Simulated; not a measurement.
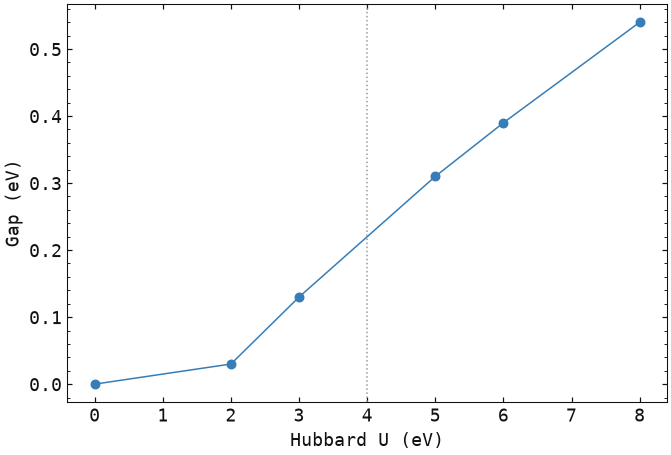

Band gap on the k mesh against U. One run is left out (dotted line).

System: Cu₃SbS₄, space group I-42m, 8 atoms in the primitive cell; a = 5.391 Å, c = 10.763 Å (tetragonal axes). A Hubbard U on Cu d is varied. Level of theory: PBE, built-in PAW, no spin polarisation, no spin-orbit coupling, 5×5×5 k mesh, 420 eV cutoff, Fermi-Dirac smearing of 0.05 eV.

```csv
U (eV),gap (eV)
0,none
2,0.03
3,0.13
5,0.31
6,0.39
8,0.54
```

**Estimate the gap at U = 4 eV.**

A parabola through the gapped points gives 0.22 eV; the run gives 0.22 eV.

At U = 0 eV there is no gap on the mesh; one opens between U = 0 and 2 eV and reaches 0.54 eV at U = 8 eV. It grows by about 0.08 eV for each eV of U.

Spin-orbit coupling is left out, which matters for Sb. Odd divisions of the mesh miss points on the zone boundary, where band edges often lie, so the gap on the mesh can be too wide. Gaps under 0.10 eV are within the smearing. The size of a U depends on the program's projectors, so values don't carry over to other programs.

Wall times with 8 atoms in the input: PBE single point, 4.3 s; PBE+U single point (6 runs), 6 to 7.2 s each. They ran on 4 threads of Arm Neoverse V2. The times give a sense of scale, and aren't a controlled comparison. The hosts were shared with other jobs. The program was a development build.
